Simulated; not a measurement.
## Two runs on InP

System: InP (4 atoms in the cell).
Method of the first run: DFT PBE, scalar-relativistic, plane waves, PAW, no spin polarisation.

The structure derives from a Materials Project entry. Text and figures count atoms from 1; the logs count them from 0 in places.

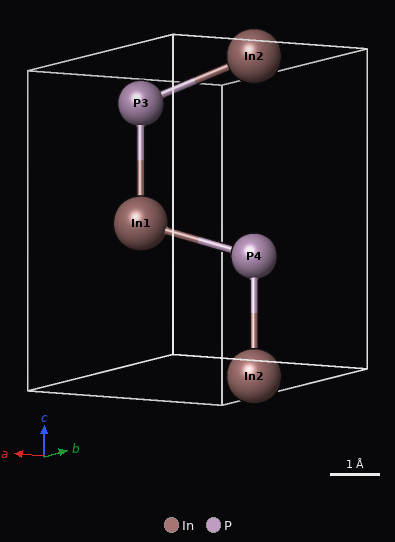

The structure as given in the input (ball-and-stick view of the cell of the calculation, seen at an oblique angle; atoms are numbered from 1 in the order of the input). Near neighbours in the crystal (not all of them lie inside the picture): In has 4 P at 2.58 to 2.59 Å; P has 4 In at 2.58 to 2.59 Å.

**The input, the first run**
```yaml
crystal:
  lattice:
    - [4.2082761779, 0.0, 0.0]
    - [-2.1041380889, 3.6444740762, 0.0]
    - [0.0, 0.0, 6.8991625847]
  atoms:
    - { symbol: In, position: [0.6666666667, 0.3333333333, 0.5000717971] }
    - { symbol: In, position: [0.3333333333, 0.6666666667, 7.17971e-05] }
    - { symbol: P, position: [0.6666666667, 0.3333333333, 0.8749292029] }
    - { symbol: P, position: [0.3333333333, 0.6666666667, 0.3749292029] }
basis:
  ecutwfc: 420
kpoints:
  mp_grid: { grid: [12, 12, 6] }
hamiltonian:
  xc: pbe
scf:
  occupations: { method: gaussian, width: 0.02 }
output:
  forces: true
  stress: true
  eigenvalues: true
relax:
  adjacent_minimum: "off"
  f_tol: 0.005
  max_steps: 80
  cell: { stress_tol: 0.05 }
```

Command:
```bash
dft run input.yaml --threads 4 --pin off --max-ram 9216MiB --backend cpu --events-out ev --progress --plain --runs-dir out
```

Hardware: 4 threads of Arm Neoverse V2, 24 GiB of memory available, shared host.

**Output, shortened to warnings, some set-up lines, iterations and results (the first run)**
```
Basis set: ecut = 420 eV, 2057 PW (Γ), exchange–correlation on 60×60×96 points (8 copies of the dense FFT grid, shifted against one another)
Symmetry: 12 space group operations
k-points: 76 of 864 (time reversal used)
Initial density: superposition of atomic densities (neutral atoms: chi_scale 0, normalization atom), corrected by the library's trained network
[...]
SCF iter   1: F=—  HF=-12708.001501 eV  |F-HF|=—  |Δ(HF+E_count)|=         —  Δρ=1.84e-3  dr2=7.79e-3  ethr=1.77e-3  ⟨swp⟩=7.3  Hψ=9085  notcnv=0
SCF iter   2: F=—  HF=-12707.995337 eV  |F-HF|=—  |Δ(HF+E_count)|=   6.16e-3  Δρ=9.21e-4  dr2=1.14e-3  ethr=2.16e-5  ⟨swp⟩=2.5  Hψ=3995  notcnv=0
SCF iter   3: F=—  HF=-12707.995193 eV  |F-HF|=—  |Δ(HF+E_count)|=   1.44e-4  Δρ=2.95e-4  dr2=1.77e-4  ethr=3.17e-6  ⟨swp⟩=3.0  Hψ=3104  notcnv=0
SCF iter   4: F=—  HF=-12707.995261 eV  |F-HF|=—  |Δ(HF+E_count)|=   6.81e-5  Δρ=1.36e-4  dr2=2.77e-5  ethr=4.91e-7  ⟨swp⟩=2.0  Hψ=2117  notcnv=0
SCF iter   5: F=—  HF=-12707.995290 eV  |F-HF|=—  |Δ(HF+E_count)|=   2.84e-5  Δρ=2.58e-5  dr2=8.42e-7  ethr=7.69e-8  ⟨swp⟩=3.0  Hψ=3375  notcnv=0
[... 13 lines ...]
SCF iter   5: F=—  HF=-12707.995310 eV  |F-HF|=—  |Δ(HF+E_count)|=  2.36e-10  Δρ=9.01e-7  dr2=4.49e-10  ethr=2.64e-12  ⟨swp⟩=1.1  Hψ=1676  notcnv=0
SCF iter   6: F=—  HF=-12707.995310 eV  |F-HF|=—  |Δ(HF+E_count)|=  1.76e-10  Δρ=4.86e-7  dr2=1.19e-10  ethr=1.25e-12  ⟨swp⟩=2.6  Hψ=2546  notcnv=0
SCF iter   7: F=-12707.995310 eV  HF=-12707.995310 eV  |F-HF|=1.82e-11  |Δ(HF+E_count)|=  5.64e-11  Δρ=1.95e-7  dr2=1.92e-11  ethr=1.00e-12  ⟨swp⟩=5.0  Hψ=8020  notcnv=0
SCF 3 converged in 7 iterations: F = -12707.995310 eV  dr2 = 1.92e-11
relax step   3: F+E_penalty+E_count = -12707.99531032 eV  Δ(F+E_penalty+E_count) = -1.817e-6 eV  max|allowed force component| = 1.401e-3 eV/Å  Δτ_max = 0.0000 Å  P = +0.000 …
basis re-selected at this cell: Δ(F+E_penalty+E_count) = -1.817e-6 eV, ΔP = -0.000 GPa vs the last step (what re-selecting the basis moved, of the pressure what is left beyond the Pulay correction that the steps carried, after the strain that the cell walked since its last selection, with what the …
SCF converged after 7 iterations
Free energy (F): -12707.995310 eV
Harris-Foulkes:  -12707.995310 eV  (|F-HF|=1.82e-11)
Internal energy: -12707.995310 eV  (E = F + TS)
E sigma→0 (E₀):  -12707.995310 eV
Fermi energy:    6.674409 eV
--- Per-component energies (eV) ---
  E_band       = -122.300852
  E_kinetic    = 624.482381
  E_local      = -2861.178855  (includes V_loc(G=0)·N_el)
  E_nonlocal   = 802.629207
  E_hartree    = 1127.267218
  E_xc         = -551.995977
  E_vxc        = -318.127140  (∫ρ·V_xc dr)
  E_paw        = -9450.355027  (= ΣΔE_a)
  E_vpaw       = -624.641174  (= ΣTr[D̂ρ^β])
  E_aug_tail   = 0.000057  (compensation charges beyond the density's cutoff)
  E_ewald      = -2398.844314
  E_smearing   = -0.000000  (= −TS)
  E_closure    = 0.000000  (closes the sum)
  Σ components = -12707.995310   (vs F -12707.995310, Δ=0.00e0)
--- Forces (eV/Å), atoms counted from 1 ---
  atom   1  In    -0.00000000     0.00000000    -0.00140140
  atom   2  In     0.00000000    -0.00000000    -0.00140140
  atom   3  P     -0.00000000    -0.00000000     0.00140138
  atom   4  P      0.00000000     0.00000000     0.00140138
  max |Σ_I F_I| component: 3.94e-8 eV/Å
--- Stress (GPa, compression-positive) ---
        0.008806       0.000000      -0.000000
        0.000000       0.008806       0.000000
       -0.000000      -0.000000      -0.017003
  P = ⅓ Tr σ = 0.0002 GPa (0.002 kbar)
--- Relaxed structure (2 steps of the walk, 2 accepted, 1 SCFs on fresh bases) ---
  F+E_penalty+E_count = -12707.99531032 eV   max|allowed force component| = 1.401e-3 eV/Å   (the final SCF, on the basis selected at the relaxed cell)
  cell:  # Å, volume = 105.8018 Å³
    - [4.206275645708949, -2.8853682033506478e-11, -2.855934937775481e-34]
    - [-2.1031378228294857, 3.642741564518169, 9.33305027336276e-35]
    - [-1.111998161623659e-34, -1.872839009050373e-34, 6.905050049985041]
  atoms:
    - { symbol: In, position: [0.6666666666666667, 0.3333333333333335, 0.5001684395231414] }
[...]
```

For the second run the input was changed thus:
```diff
-  mp_grid: { grid: [12, 12, 6] }
+  mp_grid: { grid: [4, 4, 2] }
+  dispersion: d4
```

What does this change do to the results?

The total energies belong to different models, so their difference says nothing on which is more stable or more accurate. The gap on the mesh goes from 0.50 to 0.69 eV. The volume per atom goes from 26.45 to 25.57 Å³. The SCF takes 26 iterations over all geometry steps against 17. The irreducible k-points go from 76 to 8. On the same kind of shared host the second run took about 0.21 times as long.

**Output, shortened to warnings, some set-up lines, iterations and results (the second run)**
```
Basis set: ecut = 420 eV, 2057 PW (Γ), exchange–correlation on 60×60×96 points (8 copies of the dense FFT grid, shifted against one another)
Symmetry: 12 space group operations
k-points: 8 of 32
Initial density: superposition of atomic densities (neutral atoms: chi_scale 0, normalization atom), corrected by the library's trained network
[...]
SCF iter   1: F=—  HF=-12709.172073 eV  |F-HF|=—  |Δ(HF+E_count)|=         —  Δρ=1.47e-3  dr2=3.36e-3  ethr=1.77e-3  ⟨swp⟩=7.4  Hψ=944  notcnv=0
SCF iter   2: F=—  HF=-12709.167405 eV  |F-HF|=—  |Δ(HF+E_count)|=   4.67e-3  Δρ=7.21e-4  dr2=4.90e-4  ethr=9.35e-6  ⟨swp⟩=2.8  Hψ=428  notcnv=0
SCF iter   3: F=—  HF=-12709.167345 eV  |F-HF|=—  |Δ(HF+E_count)|=   5.99e-5  Δρ=2.92e-4  dr2=1.03e-4  ethr=1.36e-6  ⟨swp⟩=3.0  Hψ=356  notcnv=0
SCF iter   4: F=—  HF=-12709.167387 eV  |F-HF|=—  |Δ(HF+E_count)|=   4.17e-5  Δρ=9.19e-5  dr2=9.26e-6  ethr=2.85e-7  ⟨swp⟩=3.0  Hψ=326  notcnv=0
SCF iter   5: F=—  HF=-12709.167389 eV  |F-HF|=—  |Δ(HF+E_count)|=   2.51e-6  Δρ=1.61e-5  dr2=3.59e-7  ethr=2.57e-8  ⟨swp⟩=2.0  Hψ=317  notcnv=0
[... 26 lines ...]
SCF iter   4: F=—  HF=-12709.191151 eV  |F-HF|=—  |Δ(HF+E_count)|=  1.71e-10  Δρ=2.17e-6  dr2=2.30e-9  ethr=2.01e-11  ⟨swp⟩=2.0  Hψ=323  notcnv=0
SCF iter   5: F=—  HF=-12709.191151 eV  |F-HF|=—  |Δ(HF+E_count)|=   1.12e-9  Δρ=7.60e-7  dr2=2.70e-10  ethr=6.38e-12  ⟨swp⟩=2.0  Hψ=272  notcnv=0
SCF iter   6: F=-12709.191151 eV  HF=-12709.191151 eV  |F-HF|=5.46e-12  |Δ(HF+E_count)|=  1.02e-10  Δρ=1.77e-7  dr2=1.84e-11  ethr=1.00e-12  ⟨swp⟩=4.5  Hψ=827  notcnv=0
SCF 5 converged in 6 iterations: F = -12709.191151 eV  dr2 = 1.84e-11
relax step   5: F+E_penalty+E_count = -12709.19115101 eV  Δ(F+E_penalty+E_count) = +7.153e-4 eV  max|allowed force component| = 4.501e-4 eV/Å  Δτ_max = 0.0000 Å  P = -0.003 …
basis re-selected at this cell: Δ(F+E_penalty+E_count) = +7.153e-4 eV, ΔP = -0.001 GPa vs the last step (what re-selecting the basis moved, of the pressure what is left beyond the Pulay correction that the steps carried, after the strain that the cell walked since its last selection, with what the …
SCF converged after 6 iterations
Free energy (F): -12709.191151 eV
Harris-Foulkes:  -12709.191151 eV  (|F-HF|=5.46e-12)
Internal energy: -12709.191151 eV  (E = F + TS)
E sigma→0 (E₀):  -12709.191151 eV
Fermi energy:    7.200550 eV
--- Per-component energies (eV) ---
  E_band       = -109.817752
  E_kinetic    = 626.999987
  E_local      = -2821.433558  (includes V_loc(G=0)·N_el)
  E_nonlocal   = 802.929157
  E_hartree    = 1113.118798
  E_xc         = -552.944806
  E_vxc        = -319.416165  (∫ρ·V_xc dr)
  E_paw        = -9450.699237  (= ΣΔE_a)
  E_vpaw       = -625.134656  (= ΣTr[D̂ρ^β])
  E_aug_tail   = 0.000059  (compensation charges beyond the density's cutoff)
  E_ewald      = -2425.837635
  E_disp       = -1.323917  (pairwise vdW)
  E_smearing   = -0.000000  (= −TS)
  E_closure    = -0.000000  (closes the sum)
  Σ components = -12709.191151   (vs F -12709.191151, Δ=0.00e0)
--- Forces (eV/Å), atoms counted from 1 ---
  atom   1  In     0.00000000     0.00000000     0.00045023
  atom   2  In     0.00000000    -0.00000000     0.00045023
  atom   3  P      0.00000000     0.00000000    -0.00045002
  atom   4  P      0.00000000    -0.00000000    -0.00045002
  max |Σ_I F_I| component: 4.25e-7 eV/Å
--- Stress (GPa, compression-positive) ---
       -0.004389       0.000000       0.000000
        0.000000      -0.004389       0.000000
        0.000000       0.000000       0.000527
  P = ⅓ Tr σ = -0.0028 GPa (-0.028 kbar)
--- Relaxed structure (4 steps of the walk, 4 accepted, 1 SCFs on fresh bases) ---
  F+E_penalty+E_count = -12709.19115101 eV   max|allowed force component| = 4.501e-4 eV/Å   (the final SCF, on the basis selected at the relaxed cell)
  cell:  # Å, volume = 102.2983 Å³
    - [4.165934866706596, -2.857695198863951e-11, -4.5694959004587925e-34]
    - [-2.0829674333285495, 3.6078054250935403, 3.768735274805744e-34]
    - [-7.491356036201492e-34, 6.554936531676305e-34, 6.8063291821198035]
  atoms:
    - { symbol: In, position: [0.6666666666666667, 0.3333333333333333, 0.500054063130707] }
[...]
```

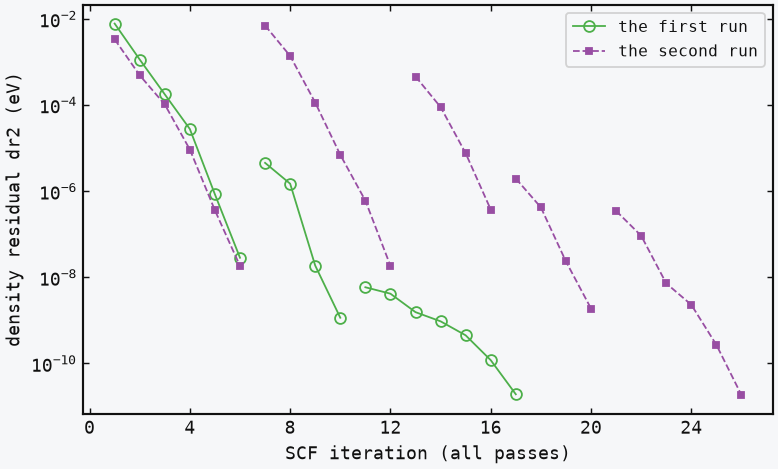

Convergence of the two runs: density residual dr2 against the SCF iteration. A break in a curve parts two SCF passes. The first run takes 17 iterations in all, and the second run takes 26.

**The two runs side by side**

| quantity | the first run | the second run |
| --- | --- | --- |
| outcome | converged | converged |
| free energy per atom (eV) | −3176.9988 | −3177.2978 |
| gap on the mesh (eV) | 0.50 | 0.69 |
| pressure (GPa) | 0.00 | 0.00 |
| volume per atom (Å³) | 26.45 | 25.57 |
| largest force (eV/Å) | 0.001 | 0.000 |
| SCF iterations | 17 | 26 |
| irreducible k-points | 76 | 8 |
| wall time (shared host) | 12 s | 2.5 s |

For the second run: These settings are looser than, or depart from, a standard set-up, so the numbers are not reference values for this system.
